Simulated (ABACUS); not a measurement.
**Run report: Cu, band-structure run**

Cu (Fm-3m, 1 atom in the cell), computed with Kohn-Sham DFT of a periodic cell, PW91, PseudoDojo NC SR 0.4.1 PBE standard, no spin polarisation (ABACUS 3.10.1).

The structure derives from an entry of the Crystallography Open Database. It belongs to a series of runs on one base structure; here: bands on the converged density.

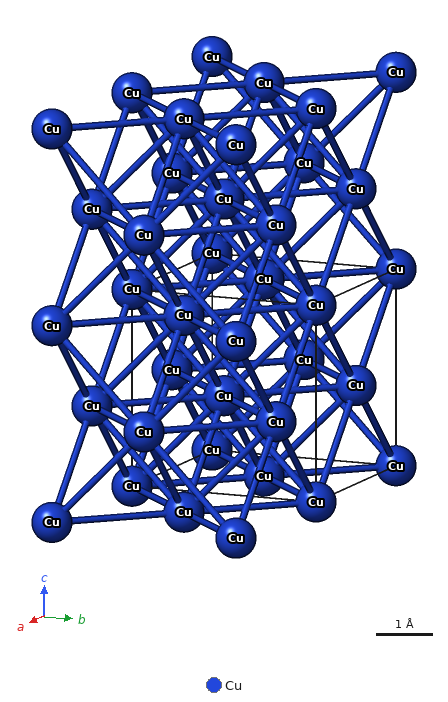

The input geometry (ball-and-stick view of the cell 4 times as large as that of the calculation, set on its symmetry axes, repeated 2 × 1 × 2, seen slightly off an axis). Near neighbours in the crystal (not all of them lie inside the picture): Cu has 12 Cu at 2.56 Å.

## Results in brief

| quantity | value |
| --- | --- |
| outcome | converged |
| space group (tolerance 0.01 Å) | Fm-3m (225) |
| electrons treated | 19 |
| Fermi energy of the self-consistent step | 17.242 eV |
| hardware | 4 threads of Intel Xeon @ 2.90GHz (Ice Lake), 12 GiB of memory available, shared host |
| wall time | 5 s (CPU time 19 s) |
| peak memory | 0.36 GiB |

## Input file
```
INPUT_PARAMETERS
suffix              Cu
calculation         nscf
basis_type          pw
pseudo_dir          ./
symmetry            -1
dft_functional      GGA_X_PW91+GGA_C_PW91
ecutwfc             92.0
pseudo_rcut         7
nspin               1
nbands              20
ks_solver           dav
smearing_method     fd
smearing_sigma      0.00367493
scf_thr             1e-08
scf_nmax            100
mixing_type         broyden
mixing_beta         0.7
init_chg            file
pw_diag_thr         1e-07
out_band            1
kpar                4
```

## File STRU
```
ATOMIC_SPECIES
Cu 63.5460 Cu.upf

LATTICE_CONSTANT
1.8897261246

LATTICE_VECTORS
0.0000000000 1.8075000000 1.8075000000
1.8075000000 0.0000000000 1.8075000000
1.8075000000 1.8075000000 0.0000000000

ATOMIC_POSITIONS
Direct

Cu
0.0
1
0.0000000000 0.0000000000 0.0000000000 1 1 1
```

## File KPT
```
K_POINTS
12
Line
0.00000000 0.00000000 0.00000000 10 // G
0.50000000 0.00000000 0.50000000 10 // X
0.50000000 0.25000000 0.75000000 10 // W
0.37500000 0.37500000 0.75000000 10 // K
0.00000000 0.00000000 0.00000000 10 // G
0.50000000 0.50000000 0.50000000 10 // L
0.62500000 0.25000000 0.62500000 10 // U
0.50000000 0.25000000 0.75000000 10 // W
0.50000000 0.50000000 0.50000000 10 // L
0.37500000 0.37500000 0.75000000 1 // K
0.62500000 0.25000000 0.62500000 10 // U
0.50000000 0.00000000 0.50000000 1 // X
```

Command:
```bash
OMP_NUM_THREADS=1 mpirun -np 4 abacus > log
```

## The program's output
```
ABACUS v3.10.1

               Atomic-orbital Based Ab-initio Computation at UStc

 ------------------------------------------------------------------------------------

 READING GENERAL INFORMATION
                           global_out_dir = OUT.Cu/
                           global_in_card = INPUT
                               pseudo_dir = ./
                              orbital_dir =
                                    DSIZE = 4
                                    GSIZE = 1

 READING UNITCELL INFORMATION
                                    ntype = 1
                  lattice constant (Bohr) = 1.88973
              lattice constant (Angstrom) = 1

 READING ATOM TYPE 1
                               atom label = Cu
                      L=0, number of zeta = 1
                      L=1, number of zeta = 1
                      L=2, number of zeta = 1
             number of atom for this type = 1

                        TOTAL ATOM NUMBER = 1
DIRECT COORDINATES
    atom                   x                   y                   z     mag                  vx                  vy                  vz
taud_Cu1            0.0000000000        0.0000000000        0.0000000000  0.0000        0.0000000000        0.0000000000        0.0000000000

                          Volume (Bohr^3) = 79.7006
                             Volume (A^3) = 11.8104

 Lattice vectors: (Cartesian coordinate: in unit of a_0)
                   +0             +1.8075             +1.8075
              +1.8075                  +0             +1.8075
              +1.8075             +1.8075                  +0
 Reciprocal vectors: (Cartesian coordinate: in unit of 2 pi/a_0)
            -0.276625           +0.276625           +0.276625
            +0.276625           -0.276625           +0.276625
            +0.276625           +0.276625           -0.276625
 The esolver type has been set to : ksdft_pw

                PAO radial cut off (Bohr) = 7

 Read in pseudopotential file is Cu.upf
                     pseudopotential type = NC
          exchange-correlation functional = PBE
                 nonlocal core correction = 1
                        valence electrons = 19
                                     lmax = 2
                           number of zeta = 4
                     number of projectors = 6
                           L of projector = 0
                           L of projector = 0
                           L of projector = 1
                           L of projector = 1
                           L of projector = 2
                           L of projector = 2
 XC functional updated to : GGA_X_PW91+GGA_C_PW91
          exchange-correlation functional = GGA_X_PW91+GGA_C_PW91
     initial pseudo atomic orbital number = 10

 SETUP THE ELECTRONS NUMBER
            electron number of element Cu = 19
      total electron number of element Cu = 19
            AUTOSET number of electrons:  = 19
                           occupied bands = 10
                                   NBANDS = 20
                                   NLOCAL = 9

%%%%%%%%%%%%%%%%%%%%%%%%%%%%%%%%%%%%%%%%%%%%%%%%%%%%%%%%%%%%%%%%%%%%%%%%%%%%%%%%%%%%%%%%%%%%%%%%%%%%%%%%%%
 Warning: the number of valence electrons in pseudopotential > 11 for Cu: [Ar] 3d10 4s1
 Pseudopotentials with additional electrons can yield (more) accurate outcomes, but may be less efficient.
 If you're confident that your chosen pseudopotential is appropriate, you can safely ignore this warning.
%%%%%%%%%%%%%%%%%%%%%%%%%%%%%%%%%%%%%%%%%%%%%%%%%%%%%%%%%%%%%%%%%%%%%%%%%%%%%%%%%%%%%%%%%%%%%%%%%%%%%%%%%%

 SETUP THE PLANE WAVE BASIS
 energy cutoff for charge/potential (unit:Ry) = 368
            fft grid for charge/potential = [ 30, 30, 30 ]
                        fft grid division = [ 1, 1, 1 ]
        big fft grid for charge/potential = [ 30, 30, 30 ]
                                     nbxx = 27000
                                     nrxx = 27000

 SETUP PLANE WAVES FOR CHARGE/POTENTIAL
                    number of plane waves = 9505
                         number of sticks = 595

 PARALLEL PW FOR CHARGE/POTENTIAL
     PROC   COLUMNS(POT)             PW
        1            595           9505
 --------------- sum -------------------
        1            595           9505
                            number of |g| = 148
                                  max |g| = 33.2868
                                  min |g| = 0

----------- Double Check Mixing Parameters Begin ------------
mixing_type: broyden
mixing_beta: 0.7
mixing_gg0: 1
mixing_gg0_min: 0.1
mixing_ndim: 8
----------- Double Check Mixing Parameters End ------------

 SETUP K-POINTS
                                    nspin = 1
                                   nkstot = 102
K-POINTS DIRECT COORDINATES
 KPOINTS    DIRECT_X    DIRECT_Y    DIRECT_Z  WEIGHT
       1  0.00000000  0.00000000  0.00000000  1.0000
       2  0.05000000  0.00000000  0.05000000  1.0000
       3  0.10000000  0.00000000  0.10000000  1.0000
       4  0.15000000  0.00000000  0.15000000  1.0000
       5  0.20000000  0.00000000  0.20000000  1.0000
       6  0.25000000  0.00000000  0.25000000  1.0000
       7  0.30000000  0.00000000  0.30000000  1.0000
       8  0.35000000  0.00000000  0.35000000  1.0000
       9  0.40000000  0.00000000  0.40000000  1.0000
      10  0.45000000  0.00000000  0.45000000  1.0000
      11  0.50000000  0.00000000  0.50000000  1.0000
      12  0.50000000  0.02500000  0.52500000  1.0000
      13  0.50000000  0.05000000  0.55000000  1.0000
      14  0.50000000  0.07500000  0.57500000  1.0000
      15  0.50000000  0.10000000  0.60000000  1.0000
      16  0.50000000  0.12500000  0.62500000  1.0000
      17  0.50000000  0.15000000  0.65000000  1.0000
      18  0.50000000  0.17500000  0.67500000  1.0000
      19  0.50000000  0.20000000  0.70000000  1.0000
      20  0.50000000  0.22500000  0.72500000  1.0000
      21  0.50000000  0.25000000  0.75000000  1.0000
      22  0.48750000  0.26250000  0.75000000  1.0000
      23  0.47500000  0.27500000  0.75000000  1.0000
      24  0.46250000  0.28750000  0.75000000  1.0000
      25  0.45000000  0.30000000  0.75000000  1.0000
      26  0.43750000  0.31250000  0.75000000  1.0000
      27  0.42500000  0.32500000  0.75000000  1.0000
      28  0.41250000  0.33750000  0.75000000  1.0000
      29  0.40000000  0.35000000  0.75000000  1.0000
      30  0.38750000  0.36250000  0.75000000  1.0000
[... 72 further k points ...]

           k-point number in this process = 26
       minimum distributed K point number = 25

[... K-POINTS CARTESIAN COORDINATES: 26 rows ...]

[... K-POINTS DIRECT COORDINATES: 26 rows ...]

 SETUP PLANE WAVES FOR WAVE FUNCTIONS
     energy cutoff for wavefunc (unit:Ry) = 92
              fft grid for wave functions = [ 30, 30, 30 ]
                    number of plane waves = 1639
                         number of sticks = 187

 PARALLEL PW FOR WAVE FUNCTIONS
     PROC   COLUMNS(POT)             PW
        1            187           1639
 --------------- sum -------------------
        1            187           1639

 SETUP NONLOCAL PSEUDOPOTENTIALS IN PLANE WAVE BASIS
 Cu non-local projectors:
 projector 1 L=0
 projector 2 L=0
 projector 3 L=1
 projector 4 L=1
 projector 5 L=2
 projector 6 L=2
      TOTAL NUMBER OF NONLOCAL PROJECTORS = 18

 Init Non-Local PseudoPotential table :
 Init Non-Local-Pseudopotential done.

                                     npwx = 1243

 Make real space PAO into reciprocal space.
       max mesh points in Pseudopotential = 701
     dq(describe PAO in reciprocal space) = 0.01
                                    max q = 1155

 number of pseudo atomic orbitals for Cu is 4
WARNING: norm of atomic wavefunction # 3 of atomic type Cu is 0.99994, renormalized
WARNING: norm of atomic wavefunction # 4 of atomic type Cu is 0.995767, renormalized

 -------------------------------------------
 NONSELF-CONSISTENT
 -------------------------------------------
                                 init_chg = file
 try to read charge from file
 Read in the charge density: OUT.Cu//Cu-CHARGE-DENSITY.restart

 PW ALGORITHM --------------- ION=   1  ELEC=   1--------------------------------
 k(1/102) Iter steps (avg)=9 threshold=1e-07
 k(2/102) Iter steps (avg)=11 threshold=1e-07
 k(3/102) Iter steps (avg)=9 threshold=1e-07
 k(4/102) Iter steps (avg)=11 threshold=1e-07
 k(5/102) Iter steps (avg)=12 threshold=1e-07
 k(6/102) Iter steps (avg)=13 threshold=1e-07
 k(7/102) Iter steps (avg)=12 threshold=1e-07
 k(8/102) Iter steps (avg)=13 threshold=1e-07
 k(9/102) Iter steps (avg)=17 threshold=1e-07
 k(10/102) Iter steps (avg)=50 threshold=1e-07
 k(11/102) Iter steps (avg)=27 threshold=1e-07
 k(12/102) Iter steps (avg)=16 threshold=1e-07
 k(13/102) Iter steps (avg)=18 threshold=1e-07
 k(14/102) Iter steps (avg)=16 threshold=1e-07
 k(15/102) Iter steps (avg)=16 threshold=1e-07
 k(16/102) Iter steps (avg)=19 threshold=1e-07
 k(17/102) Iter steps (avg)=19 threshold=1e-07
 k(18/102) Iter steps (avg)=18 threshold=1e-07
 k(19/102) Iter steps (avg)=18 threshold=1e-07
 k(20/102) Iter steps (avg)=17 threshold=1e-07
 k(21/102) Iter steps (avg)=17 threshold=1e-07
 k(22/102) Iter steps (avg)=20 threshold=1e-07
 k(23/102) Iter steps (avg)=17 threshold=1e-07
 k(24/102) Iter steps (avg)=21 threshold=1e-07
 k(25/102) Iter steps (avg)=22 threshold=1e-07
 k(26/102) Iter steps (avg)=20 threshold=1e-07
[... levels at 26 k points of this process ...]

 Density error is 0.00000000000
                          Error Threshold = 1.00000000000e-07
----------------------------------------------------------
     Energy           Rydberg                 eV
----------------------------------------------------------
 E_KohnSham     -379.3057825823      -5160.7199274680
 E_KS(sigma->0) -379.3057489311      -5160.7194696198
 E_Harris       -379.3057825823      -5160.7199274680
 E_band         -25.5740497260       -347.9527972088
 E_one_elec     -203.1456358536      -2763.9381714419
 E_Hartree      112.9569713511       1536.8584391982
 E_xc           -46.8321729217       -637.1844014565
 E_Ewald        -242.2848778557      -3296.4548780713
 E_entropy(-TS) -0.0000673024        -0.0009156964
 E_descf        0.0000000000         0.0000000000
 E_exx          0.0000000000         0.0000000000
 E_Fermi        1.4144330401         19.2443487842
----------------------------------------------------------

 charge density convergence is achieved
 final etot is -5160.7199275 eV
 EFERMI = 19.244348784 eV

 STATE ENERGY(eV) AND OCCUPATIONS    NSPIN == 1
 1/26 kpoint (Cartesian) = 0.0000 0.0000 0.0000 (1243 pws)
       1       -95.3441      0.0196078
       2       -52.6489      0.0196078
       3       -52.6489      0.0196078
       4       -52.6489      0.0196078
       5        7.88773      0.0196078
       6        14.3341      0.0196078
       7        14.3341      0.0196078
       8        14.3341      0.0196078
       9        15.1833      0.0196078
      10        15.1833      0.0196078
      11        40.0301        0.00000
      12        42.5020        0.00000
      13        42.5020        0.00000
      14        42.5020        0.00000
      15        44.9834        0.00000
      16        44.9834        0.00000
      17        44.9834        0.00000
      18        48.9138        0.00000
      19        53.5691        0.00000
      20        53.5691        0.00000

 2/26 kpoint (Cartesian) = 0.0000 0.027663 0.0000 (1227 pws)
       1       -95.3436      0.0196078
       2       -52.6515      0.0196078
       3       -52.6499      0.0196078
       4       -52.6499      0.0196078
       5        8.00947      0.0196078
       6        14.2973      0.0196078
       7        14.3634      0.0196078
       8        14.3634      0.0196078
       9        15.1499      0.0196078
      10        15.1968      0.0196078
      11        39.6028        0.00000
      12        41.3043        0.00000
      13        41.3043        0.00000
      14        42.0164        0.00000
      15        45.6702        0.00000
      16        46.2464        0.00000
      17        46.2464        0.00000
      18        49.0754        0.00000
      19        51.5362        0.00000
      20        53.7859        0.00000

 3/26 kpoint (Cartesian) = 0.0000 0.055325 0.0000 (1203 pws)
       1       -95.3423      0.0196078
       2       -52.6589      0.0196078
       3       -52.6528      0.0196078
       4       -52.6528      0.0196078
       5        8.37091      0.0196078
       6        14.1911      0.0196078
       7        14.4504      0.0196078
       8        14.4504      0.0196078
       9        15.0552      0.0196078
      10        15.2360      0.0196078
      11        38.7244        0.00000
      12        39.4513        0.00000
      13        39.4513        0.00000
      14        40.9393        0.00000
      15        46.8670        0.00000
      16        47.3223        0.00000
      17        48.2852        0.00000
      18        48.2852        0.00000
      19        51.9519        0.00000
      20        54.4474        0.00000

 4/26 kpoint (Cartesian) = 0.0000 0.082988 0.0000 (1187 pws)
       1       -95.3403      0.0196078
       2       -52.6704      0.0196078
       3       -52.6574      0.0196078
       4       -52.6574      0.0196078
       5        8.95901      0.0196078
       6        14.0275      0.0196078
       7        14.5919      0.0196078
       8        14.5919      0.0196078
       9        14.9175      0.0196078
      10        15.2972      0.0196078
      11        37.6187        0.00000
      12        37.6187        0.00000
      13        37.8149        0.00000
      14        39.6724        0.00000
      15        43.6729        0.00000
      16        49.5062        0.00000
      17        50.3963        0.00000
      18        50.3963        0.00000
      19        53.8780        0.00000
      20        55.5844        0.00000

 5/26 kpoint (Cartesian) = 0.0000 0.11065 0.0000 (1191 pws)
       1       -95.3377      0.0196078
       2       -52.6849      0.0196078
       3       -52.6632      0.0196078
       4       -52.6632      0.0196078
       5        9.74461      0.0196078
       6        13.8244      0.0196078
       7        14.7744      0.0196078
       8        14.7815      0.0196078
       9        14.7815      0.0196078
      10        15.3749      0.0196078
      11        35.9029        0.00000
      12        35.9029        0.00000
      13        37.0129        0.00000
      14        38.0966        0.00000
      15        40.9120        0.00000
      16        52.0623        0.00000
      17        52.4609        0.00000
      18        52.4609        0.00000
      19        55.9984        0.00000
      20        56.5988        0.00000

 6/26 kpoint (Cartesian) = 0.0000 0.13831 0.0000 (1198 pws)
       1       -95.3348      0.0196078
       2       -52.7007      0.0196078
       3       -52.6696      0.0196078
       4       -52.6696      0.0196078
       5        10.6617      0.0196078
       6        13.6033      0.0196078
       7        14.7025      0.0196078
       8        15.0083      0.0196078
       9        15.0083      0.0196078
      10        15.4617      0.0196078
      11        34.3474        0.00000
      12        34.3474        0.00000
      13        35.7017        0.00000
      14        36.3517        0.00000
      15        39.2785        0.00000
      16        54.4665        0.00000
      17        54.4665        0.00000
      18        54.9320        0.00000
      19        57.0593        0.00000
      20        58.0289        0.00000

[... levels at 20 further k points ...]

 --------------------------------------------
 !FINAL_ETOT_IS -5160.719927467990 eV
 --------------------------------------------

 Output bands in file: OUT.Cu/BANDS_1.dat
```

## Standard output
```
ABACUS v3.10.1

               Atomic-orbital Based Ab-initio Computation at UStc

 dft_functional readin is: GGA_X_PW91+GGA_C_PW91
 dft_functional in pseudopot file is: PBE
 Please make sure this is what you need

%%%%%%%%%%%%%%%%%%%%%%%%%%%%%%%%%%%%%%%%%%%%%%%%%%%%%%%%%%%%%%%%%%%%%%%%%%%%%%%%%%%%%%%%%%%%%%%%%%%%%%%%%
 Warning: the number of valence electrons in pseudopotential > 11 for Cu: [Ar] 3d10 4s1
 Pseudopotentials with additional electrons can yield (more) accurate outcomes, but may be less efficient.
 If you're confident that your chosen pseudopotential is appropriate, you can safely ignore this warning.
%%%%%%%%%%%%%%%%%%%%%%%%%%%%%%%%%%%%%%%%%%%%%%%%%%%%%%%%%%%%%%%%%%%%%%%%%%%%%%%%%%%%%%%%%%%%%%%%%%%%%%%%%

 UNIFORM GRID DIM        : 30 * 30 * 30
 UNIFORM GRID DIM(BIG)   : 30 * 30 * 30
func,idGGA_X_PW91 109
func,idGGA_C_PW91 134
 ---------------------------------------------------------
 ---------------------------------------------------------
 SPIN    KPOINTS         PROCESSORS  THREADS
 1       102             4           4
 ---------------------------------------------------------
 Use plane wave basis
 ---------------------------------------------------------
 ELEMENT NATOM       XC
 Cu      1
 ---------------------------------------------------------
 Initial plane wave basis and FFT box
 ---------------------------------------------------------
 -------------------------------------------
 NONSELF-CONSISTENT :
 -------------------------------------------
 START CHARGE      : file
 ITER       ETOT/eV          EDIFF/eV         DRHO     TIME/s
 DA1     -5.16071993e+03   0.00000000e+00   0.0000e+00   4.53
```
